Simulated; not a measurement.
**Ta$_{2}$O$_{5}$: a changed input and its effect**

System: Ta$_{2}$O$_{5}$ (7 atoms in the cell).
Method of run 1: DFT r2SCAN, scalar-relativistic, plane waves, PAW, no spin polarisation.

The structure derives from a Materials Project entry. Text and figures count atoms from 1; the logs count them from 0 in places.

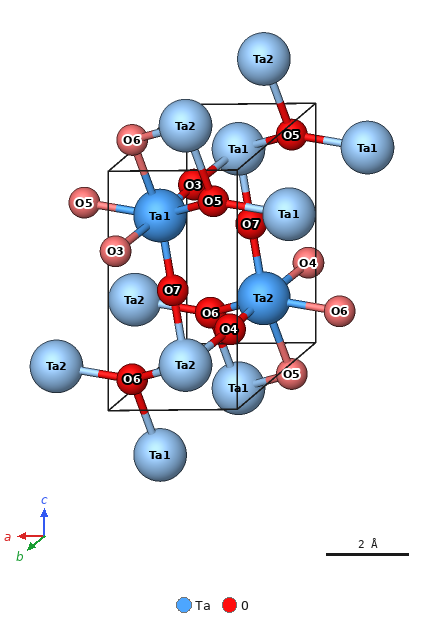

Fig. 1: The input geometry (ball-and-stick view of the cell of the calculation, seen at an oblique angle; neighbours outside the cell are drawn fainter; atoms are numbered from 1 in the order of the input). An atom can appear more than once, as a periodic image.

Input, run 1:
```yaml
crystal:
  lattice:
    - [3.8377679959, 0.0, -0.0303382739]
    - [0.0, 3.8579101176, 0.0]
    - [-1.868782301, 0.0, 6.5321541572]
  atoms:
    - { symbol: Ta, position: [0.6456676884, -0.0777623093, 0.7914242706] }
    - { symbol: Ta, position: [0.3543323116, 0.0777623093, 0.2085757294] }
    - { symbol: O, position: [0.6492941207, 0.4845810639, 0.7988981407] }
    - { symbol: O, position: [0.3507058793, 0.5154189361, 0.2011018593] }
    - { symbol: O, position: [0.1850583547, 0.000535842, 0.8702266246] }
    - { symbol: O, position: [0.8149416453, -0.000535842, 0.1297733754] }
    - { symbol: O, position: [0.5, 0.0, 0.5] }
basis:
  ecutwfc: 500
kpoints:
  mp_grid: { grid: [6, 6, 4] }
hamiltonian:
  xc: r2scan
scf:
  occupations: { method: gaussian, width: 0.05 }
output:
  forces: true
  stress: true
  eigenvalues: true
```

Command:
```bash
dft run input.yaml --threads 2 --pin off --max-ram 5120MiB --backend cpu --events-out ev --progress --plain --runs-dir out
```

Hardware: 2 threads of Intel Xeon (Granite Rapids), 32 GiB of memory available, shared host.

Output, shortened to warnings, some set-up lines, iterations and results (run 1):
```
Basis set: ecut = 500 eV, 2447 PW (Γ), exchange–correlation on 120×120×200 points (64 copies of the dense FFT grid, shifted against one another)
Symmetry: 2 space group operations
k-points: 76 of 144
Initial density: superposition of atomic densities (neutral atoms: chi_scale 0, normalization atom), corrected by the library's trained network
[...]
SCF iter   1: F=—  HF=-22739.371502 eV  |F-HF|=—  |Δ(HF+E_count)|=         —  Δρ=1.10e-2  dr2=1.19e-1  dr2_τ=5.63e-1  ethr=1.77e-3  ⟨swp⟩=6.1  Hψ=11097  notcnv=0
SCF iter   2: F=—  HF=-22739.448699 eV  |F-HF|=—  |Δ(HF+E_count)|=   7.72e-2  Δρ=5.60e-3  dr2=1.10e-2  dr2_τ=6.34e-3  ethr=2.13e-4  ⟨swp⟩=2.0  Hψ=5202  notcnv=0  defer=108
SCF iter   3: F=—  HF=-22739.450449 eV  |F-HF|=—  |Δ(HF+E_count)|=   1.75e-3  Δρ=2.46e-3  dr2=3.09e-3  dr2_τ=3.99e-4  ethr=1.96e-5  ⟨swp⟩=1.4  Hψ=3222  notcnv=0  defer=32
SCF iter   4: F=—  HF=-22739.450865 eV  |F-HF|=—  |Δ(HF+E_count)|=   4.16e-4  Δρ=4.15e-4  dr2=1.22e-4  dr2_τ=2.57e-5  ethr=5.52e-6  ⟨swp⟩=2.8  Hψ=4602  notcnv=0  defer=32
SCF iter   5: F=—  HF=-22739.450878 eV  |F-HF|=—  |Δ(HF+E_count)|=   1.22e-5  Δρ=1.56e-4  dr2=1.81e-5  dr2_τ=2.72e-6  ethr=2.18e-7  ⟨swp⟩=2.0  Hψ=3921  notcnv=0  defer=32
SCF iter   6: F=—  HF=-22739.450893 eV  |F-HF|=—  |Δ(HF+E_count)|=   1.55e-5  Δρ=4.58e-5  dr2=2.53e-6  dr2_τ=1.66e-7  ethr=3.23e-8  ⟨swp⟩=2.0  Hψ=3819  notcnv=0  defer=32
SCF iter   7: F=—  HF=-22739.450895 eV  |F-HF|=—  |Δ(HF+E_count)|=   1.90e-6  Δρ=1.33e-5  dr2=1.96e-7  dr2_τ=1.69e-8  ethr=4.51e-9  ⟨swp⟩=2.0  Hψ=3914  notcnv=0  defer=32
SCF iter   8: F=-22739.450895 eV  HF=-22739.450895 eV  |F-HF|=3.53e-8  |Δ(HF+E_count)|=   1.27e-7  Δρ=9.32e-6  dr2=6.71e-8  dr2_τ=8.73e-9  ethr=1.79e-10  ⟨swp⟩=7.3  Hψ=11269  …
SCF 1 converged in 8 iterations: F = -22739.450895 eV  dr2 = 6.71e-8
SCF converged after 8 iterations
Free energy (F): -22739.450895 eV
Harris-Foulkes:  -22739.450895 eV  (|F-HF|=3.53e-8)
Internal energy: -22739.450895 eV  (E = F + TS)
E sigma→0 (E₀):  -22739.450895 eV
Fermi energy:    8.325051 eV
--- Per-component energies (eV) ---
  E_band       = -593.871441
  E_kinetic    = 1613.833195
  E_local      = -4437.196685  (includes V_loc(G=0)·N_el)
  E_nonlocal   = 269.462644
  E_hartree    = 1651.392328
  E_xc         = -774.163482
  E_vxc        = -969.966255  (∫ρ·V_xc dr)
  E_paw        = -17648.940543  (= ΣΔE_a)
  E_vpaw       = -429.315501  (= ΣTr[D̂ρ^β])
  E_aug_tail   = 0.005249  (compensation charges beyond the density's cutoff)
  E_vtau       = 56.521178  (kinetic-family band-sum trace: ∫τ·v_τ [+ j·A + Jᵃ·Aᵃ] dr)
  E_ewald      = -3412.171336
  E_core_change = -1.672265  (= ΣΔE_core)
  E_smearing   = -0.000000  (= −TS)
  E_closure    = -0.000000  (closes the sum)
  Σ components = -22739.450895   (vs F -22739.450895, Δ=0.00e0)
--- Forces (eV/Å), atoms counted from 1 ---
  atom   1  Ta     0.00105634     4.99476042     0.09754547
  atom   2  Ta    -0.00105634    -4.99476042    -0.09754547
  atom   3  O      0.00013931    -4.29687923     0.09154851
  atom   4  O     -0.00013931     4.29687923    -0.09154851
  atom   5  O      0.00084004    -0.26888223     0.02386942
  atom   6  O     -0.00084004     0.26888223    -0.02386942
  atom   7  O      0.00000000     0.00000000     0.00000000
  max |Σ_I F_I| component: 0.00e0 eV/Å
--- Stress (GPa, compression-positive) ---
       -3.394781       0.006554      -0.013956
        0.006555      33.560487       0.273175
       -0.013958       0.273183      -5.852883
  P = ⅓ Tr σ = 8.1043 GPa (81.043 kbar)
```

The input of run 2 differs as follows (lines with − go, lines with + come):
```diff
-    - { symbol: Ta, position: [0.6456676884, -0.0777623093, 0.7914242706] }
-    - { symbol: Ta, position: [0.3543323116, 0.0777623093, 0.2085757294] }
-    - { symbol: O, position: [0.6492941207, 0.4845810639, 0.7988981407] }
-    - { symbol: O, position: [0.3507058793, 0.5154189361, 0.2011018593] }
-    - { symbol: O, position: [0.1850583547, 0.000535842, 0.8702266246] }
-    - { symbol: O, position: [0.8149416453, -0.000535842, 0.1297733754] }
+    - { symbol: Ta, position: [0.6456676884, -0.0129603849, 0.7914242706] }
+    - { symbol: Ta, position: [0.3543323116, 0.0129603849, 0.2085757294] }
+    - { symbol: O, position: [0.6492941207, 0.4974301773, 0.7988981407] }
+    - { symbol: O, position: [0.3507058793, 0.5025698227, 0.2011018593] }
+    - { symbol: O, position: [0.1850583547, 8.9307e-05, 0.8702266246] }
+    - { symbol: O, position: [0.8149416453, -8.9307e-05, 0.1297733754] }
```

What does this change do to the results?

With the same functional and potentials, run 2 lies 90.7 meV per atom lower. The gap on the mesh goes from 3.76 to 2.73 eV. The pressure goes from 8.10 to 0.20 GPa. The largest force goes from 4.996 to 0.024 eV/Å. The SCF takes 9 iterations against 8.

Output, shortened to warnings, some set-up lines, iterations and results (run 2):
```
Basis set: ecut = 500 eV, 2447 PW (Γ), exchange–correlation on 120×120×200 points (64 copies of the dense FFT grid, shifted against one another)
Symmetry: 2 space group operations
k-points: 76 of 144
Initial density: superposition of atomic densities (neutral atoms: chi_scale 0, normalization atom), corrected by the library's trained network
[...]
SCF iter   1: F=—  HF=-22740.008592 eV  |F-HF|=—  |Δ(HF+E_count)|=         —  Δρ=1.05e-2  dr2=1.22e-1  dr2_τ=4.70e-1  ethr=1.77e-3  ⟨swp⟩=6.0  Hψ=11176  notcnv=0  defer=3
SCF iter   2: F=—  HF=-22740.085216 eV  |F-HF|=—  |Δ(HF+E_count)|=   7.66e-2  Δρ=5.40e-3  dr2=1.20e-2  dr2_τ=6.36e-3  ethr=2.17e-4  ⟨swp⟩=2.0  Hψ=5198  notcnv=0  defer=108
SCF iter   3: F=—  HF=-22740.085932 eV  |F-HF|=—  |Δ(HF+E_count)|=   7.16e-4  Δρ=2.30e-3  dr2=3.39e-3  dr2_τ=3.81e-4  ethr=2.13e-5  ⟨swp⟩=2.1  Hψ=4061  notcnv=0  defer=32
SCF iter   4: F=—  HF=-22740.086027 eV  |F-HF|=—  |Δ(HF+E_count)|=   9.55e-5  Δρ=4.23e-4  dr2=1.35e-4  dr2_τ=2.51e-5  ethr=6.05e-6  ⟨swp⟩=3.0  Hψ=4872  notcnv=0  defer=32
SCF iter   5: F=—  HF=-22740.086039 eV  |F-HF|=—  |Δ(HF+E_count)|=   1.20e-5  Δρ=1.58e-4  dr2=2.70e-5  dr2_τ=2.92e-6  ethr=2.41e-7  ⟨swp⟩=2.0  Hψ=4072  notcnv=0  defer=32
SCF iter   6: F=—  HF=-22740.086047 eV  |F-HF|=—  |Δ(HF+E_count)|=   7.86e-6  Δρ=5.25e-5  dr2=3.76e-6  dr2_τ=2.00e-7  ethr=4.82e-8  ⟨swp⟩=2.0  Hψ=3546  notcnv=0  defer=32
SCF iter   7: F=—  HF=-22740.086048 eV  |F-HF|=—  |Δ(HF+E_count)|=   1.39e-6  Δρ=1.73e-5  dr2=3.30e-7  dr2_τ=2.36e-8  ethr=6.71e-9  ⟨swp⟩=2.0  Hψ=3853  notcnv=0  defer=32
SCF iter   8: F=—  HF=-22740.086049 eV  |F-HF|=—  |Δ(HF+E_count)|=   2.16e-7  Δρ=1.15e-5  dr2=1.22e-7  dr2_τ=1.28e-8  ethr=1.79e-10  ⟨swp⟩=7.2  Hψ=11088  notcnv=0
SCF iter   9: F=-22740.086049 eV  HF=-22740.086049 eV  |F-HF|=1.08e-8  |Δ(HF+E_count)|=   1.43e-8  Δρ=3.09e-6  dr2=1.08e-8  dr2_τ=8.46e-10  ethr=1.79e-10  ⟨swp⟩=5.0  Hψ=8813  …
SCF 1 converged in 9 iterations: F = -22740.086049 eV  dr2 = 1.08e-8
SCF converged after 9 iterations
Free energy (F): -22740.086049 eV
Harris-Foulkes:  -22740.086049 eV  (|F-HF|=1.08e-8)
Internal energy: -22740.086049 eV  (E = F + TS)
E sigma→0 (E₀):  -22740.086049 eV
Fermi energy:    8.089950 eV
--- Per-component energies (eV) ---
  E_band       = -598.973194
  E_kinetic    = 1608.242866
  E_local      = -4419.542416  (includes V_loc(G=0)·N_el)
  E_nonlocal   = 265.898805
  E_hartree    = 1642.776024
  E_xc         = -773.296850
  E_vxc        = -968.516479  (∫ρ·V_xc dr)
  E_paw        = -17646.925847  (= ΣΔE_a)
  E_vpaw       = -426.850972  (= ΣTr[D̂ρ^β])
  E_aug_tail   = 0.005264  (compensation charges beyond the density's cutoff)
  E_vtau       = 56.236957  (kinetic-family band-sum trace: ∫τ·v_τ [+ j·A + Jᵃ·Aᵃ] dr)
  E_ewald      = -3415.571630
  E_core_change = -1.672265  (= ΣΔE_core)
  E_smearing   = -0.000000  (= −TS)
  E_closure    = 0.000000  (closes the sum)
  Σ components = -22740.086049   (vs F -22740.086049, Δ=0.00e0)
--- Forces (eV/Å), atoms counted from 1 ---
  atom   1  Ta     0.00013338    -0.01064934     0.00621401
  atom   2  Ta    -0.00013338     0.01064934    -0.00621401
  atom   3  O      0.00002861    -0.02351732     0.00140980
  atom   4  O     -0.00002861     0.02351732    -0.00140980
  atom   5  O      0.00001850    -0.00177075     0.00084558
  atom   6  O     -0.00001850     0.00177075    -0.00084558
  atom   7  O      0.00000000     0.00000000     0.00000000
  max |Σ_I F_I| component: 0.00e0 eV/Å
--- Stress (GPa, compression-positive) ---
       -0.105326       0.001232       0.002027
        0.001229       0.901101       0.188511
        0.002031       0.188514      -0.196171
  P = ⅓ Tr σ = 0.1999 GPa (1.999 kbar)
```

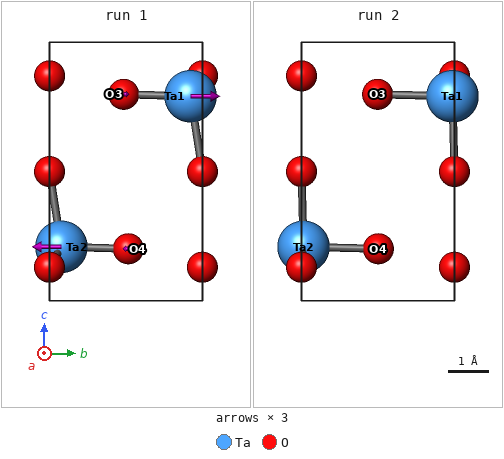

Fig. 2: The two input geometries at one scale (ball-and-stick view of the cell of the calculation, along the a axis). The pink arrows on the first give the shifts of the atoms relative to the cell, magnified 3 times. The largest moves, 0.25 Å, are those of Ta atoms. Largest moves by element: Ta 0.25 Å, O 0.05 Å. The lattice vectors keep their values. Among the contacts that change: O–Ta 2.170 → 1.970 Å, O–Ta 1.689 → 1.889 Å, O–Ta 1.923 → 1.900 Å, O–Ta 2.009 → 1.987 Å.

The two runs side by side:

```tsv
quantity	run 1	run 2
outcome	converged	converged
free energy per atom (eV)	−3248.4930	−3248.5837
gap on the mesh (eV)	3.76	2.73
pressure (GPa)	8.10	0.20
largest force (eV/Å)	4.996	0.024
SCF iterations	8	9
irreducible k-points	76	76
plane waves at Γ	2447	2447
wall time (shared host)	8 s	8.5 s
```

For both runs: Spin–orbit coupling is left out, which matters for Ta.
